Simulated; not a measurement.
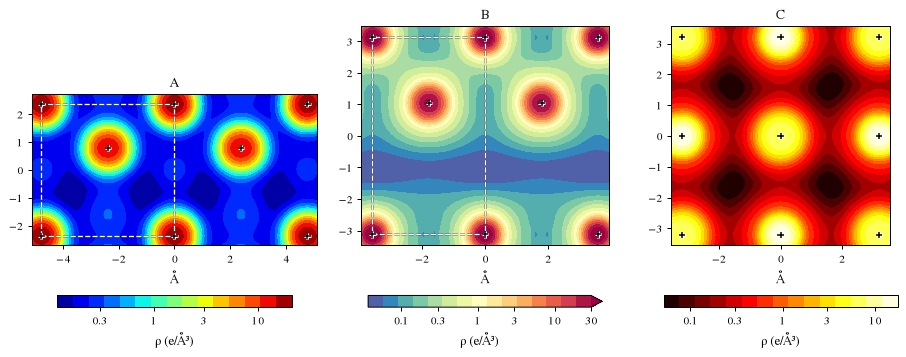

The valence charge density (pseudo) of 3 systems, each on a plane through atoms (crosses mark nuclei in the plane).

The calculation used Kohn-Sham DFT of a periodic cell, PBE0, built-in PAW.

System 1: GaAs, the (110) plane of the conventional cell. Space group P-6m2; a structure from a database of computed crystals, not necessarily the ambient phase; a generated structure, not necessarily the stable one; computed pressure about −3 GPa in this cell.

System 2: BiTe, the (100) plane of the conventional cell. Space group Fm-3m.

```
Bi Te
1.0
     6.41229    0.00000    0.00000
     0.00000    6.41229    0.00000
     0.00000    0.00000    6.41229
Bi Te
4 4
Direct
  0.00000 0.00000 0.00000
  0.50000 0.50000 0.00000
  0.50000 0.00000 0.50000
  0.00000 0.50000 0.50000
  0.50000 0.00000 0.00000
  0.00000 0.50000 0.00000
  0.00000 0.00000 0.50000
  0.50000 0.50000 0.50000
```

System 3: AgRh, the (110) plane of the conventional cell. Space group P-6m2; a structure from a database of computed crystals, not necessarily the ambient phase.

**Which map belongs to which system?**

Panel A is system 3, AgRh: the plane holds Ag and Rh. Ag–Rh (2.86 Å): ρ at the midpoint is about 0.25 e/Å³. Panel B is system 1, GaAs: the plane holds Ga and As. Ga–As (2.74 Å): the density is about 0.29 e/Å³ at the midpoint. Panel C is system 2, BiTe: the plane holds Bi and Te. Bi–Te (3.21 Å): the density is about 0.23 e/Å³ at the midpoint.

Wall-clock times with 2 atoms in the input: PBE0 single point, 19 s on 2 threads; PBE0 cell relaxation (2 runs), 41 to 53 s each on 2 threads, plus one NVIDIA H100 GPU for one of the runs. They ran on 2 threads of various AMD EPYC and Arm Neoverse processors, plus one NVIDIA H100 GPU for one of the runs. Each time covers all that its run computed. The hosts were shared with other jobs. The program was a development build.
